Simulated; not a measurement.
Molecular dynamics, with input and output: GdZnPO (part 6 of 6)

Continued. System: GdZnPO (disordered cell, 16 atoms in the cell). Method: DFT PBE, scalar-relativistic, plane waves, PAW, spin-polarised; cutoff 420 eV, 1×1×1 k-mesh, Gaussian smearing of 0.1 eV, collinear spins. The structure derives from a Materials Project entry. It belongs to a series of runs on one base structure; here: quench, thermostat set-point from 3300 to 300 K.

Geometry of the input (Å; fractional positions):
```
6.9371  0.0000  0.0000
0.0000  6.9371  0.0000
0.0000  0.0000  6.9371
Gd 0.5066  0.1704  0.1010
Gd 0.7498  0.4191  0.6462
Gd 0.2224  0.8963  0.7041
Gd 0.8776  0.6504  0.0803
O  0.0559  0.5098  0.6462
O  0.2896  0.1681  0.8407
O  0.7405  0.2508  0.9334
O  0.5214  0.9548  0.3553
P  0.2115  0.7479  0.1802
P  0.8775  0.0469  0.5155
P  0.5228  0.6829  0.8986
P  0.6734  0.8056  0.4238
Zn 0.5174  0.5775  0.2634
Zn 0.2714  0.3018  0.5448
Zn 0.9008  0.9798  0.8864
Zn 0.0345  0.0474  0.1713
```

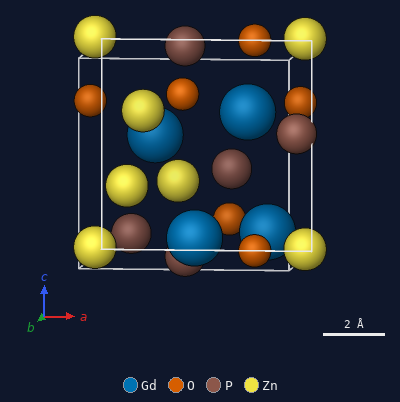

Figure 1. The geometry at step 240 of the log (spheres-only view of the cell of the calculation, seen at an oblique angle).

The k-point mesh is coarse (a preliminary or cheap run), so energies and forces are approximate. The electronic state found may not be the lowest one. Warnings of the run: the SCF threshold is loose for the printed forces; the SCF threshold is looser than advised for the printed stress. The mesh needn't hold the band edges, so the true gap of this method can differ. Semilocal DFT without U tends to delocalise the f electrons of such compounds and to underestimate the gap. So short a trajectory is not equilibrated. The logged temperature at the start can lie below the typed one, since it is counted over all degrees of freedom. The thermostat's set value was ramped during the run, so the run isn't at equilibrium.

The PBE dynamics run behind this (16 atoms in its input) took 7.1 min (wall time) on 8 threads of Arm Neoverse V1, with a peak memory of 0.72 GiB. The command was `dft run input.yaml --threads 8 --pin off --max-ram 14336MiB --backend cpu --events-out ev --progress --plain --runs-dir out`. The host was shared, so the time is rough. The program was a development build.
